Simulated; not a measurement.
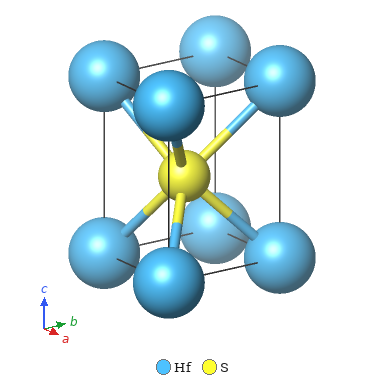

System: HfS, space group P-6m2 (No. 187). The picture shows the cell.

The given structure:
```
CELL_PARAMETERS angstrom
3.33576 0.00000 0.00000
-1.66788 2.88885 0.00000
0.00000 0.00000 3.37730
ATOMIC_POSITIONS crystal
Hf 0.00000 0.00000 0.00000
S 0.66667 0.33333 0.50000
```

Computed with an electronic-structure code: mode Grüneisen parameters, minus d ln(frequency) over d ln(volume), from cells at 0.98 and 1.02 times the rest volume with shape and atoms relaxed, modes matched by rank; plane waves with PAW datasets, Γ-centred k mesh. Level: LDA, no spin polarisation.

wave cutoff 420 eV; k mesh 12×12×12; occupations Fermi–Dirac; smearing width 0.15 eV; phonon method linear response; q mesh 1×1×1.

Predict the mode Grüneisen parameters against frequency.

They run from 1.40 to 2.09; none is negative, so every mode shown stiffens under compression.

| at | frequency (cm⁻¹) | γ |
| --- | --- | --- |
| (0 0 0) | 320.3 | 2.09 |
| (0 0 0) | 329.3 | 1.40 |
| (0 0 0) | 329.3 | 1.40 |

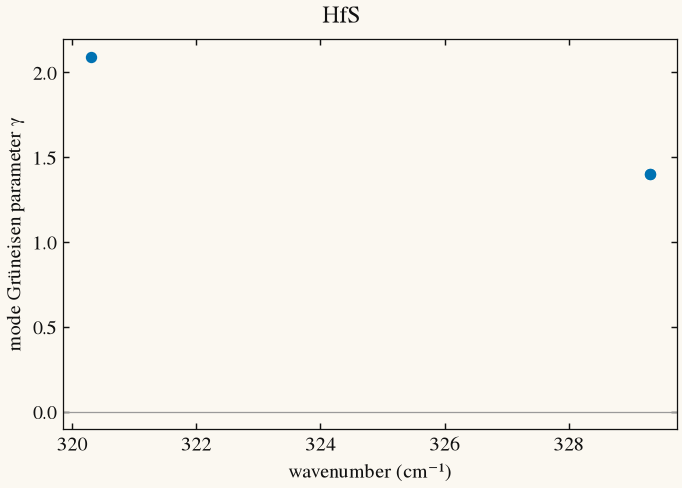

Limits of the calculation: metal sensitive to the k mesh.

Wall-clock times: LDA cell relaxation (2 atoms), 9.7 s; LDA fixed-volume relaxation (2 runs, 2 atoms), 63 to 70 s each; LDA phonon run (3 runs), 28 s to 3.1 min each. They ran on one thread of AMD EPYC (Zen 3) or AMD EPYC 9R45 (Zen 5). Each time covers all that its run computed. The hosts were shared, and the program was a development build.
